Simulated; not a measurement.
System: BaGaSnH, space group P3m1 (No. 156), 4 atoms in the cell.

Space group P3m1 (No. 156). a = 4.609 Å, b = 4.609 Å, c = 5.398 Å, α = 90.00°, β = 90.00°, γ = 120.00°
```
atom  site  symmetry       x       y       z
  Ba    1b       3m.  0.3333  0.6667  0.9999
  Ga    1a       3m.  0.0000  0.0000  0.4133
  Sn    1c       3m.  0.6667  0.3333  0.5407
   H    1a       3m.  0.0000  0.0000  0.0898
```

DFT, r2SCAN, PAW with the program's default frozen-core files, scalar-relativistic, no spin polarisation, 9×9×7 k mesh, 500 eV cutoff, Fermi-Dirac smearing of 0.05 eV.

What will the band structure and density of states look like? The path is Γ–M–K–Γ–A–L–H–A–L.

The material is gapped. The gap along this path is 0.39 eV and direct: both edges lie at A. Two bands meet at the valence-band top at A: it is doubly degenerate (spin aside). The direct gaps are 2.90 eV at L, 1.87 eV at K and 0.39 eV at A. By projected weight, the top eV of the valence band is Sn 5p (70 %) and Ga 4p (15 %).

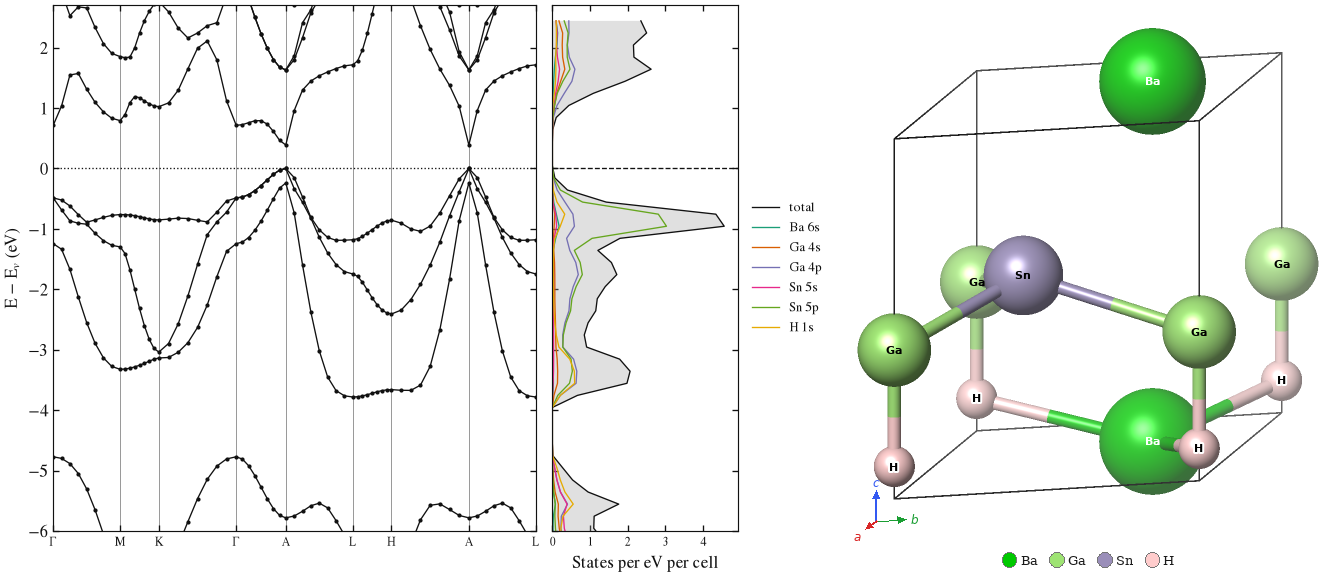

Band structure and density of states, beside the structure. Energies are counted from the top of the valence band. The path runs straight from each named point to the next. The partial curves are projected on Löwdin-orthogonalised atomic shells; they sum to less than the total at higher energies, where shells without a projector contribute.

Run time: the run behind this (4 atoms in its input) took 86 s of wall time on one thread (processor not recorded). The program was a development build.
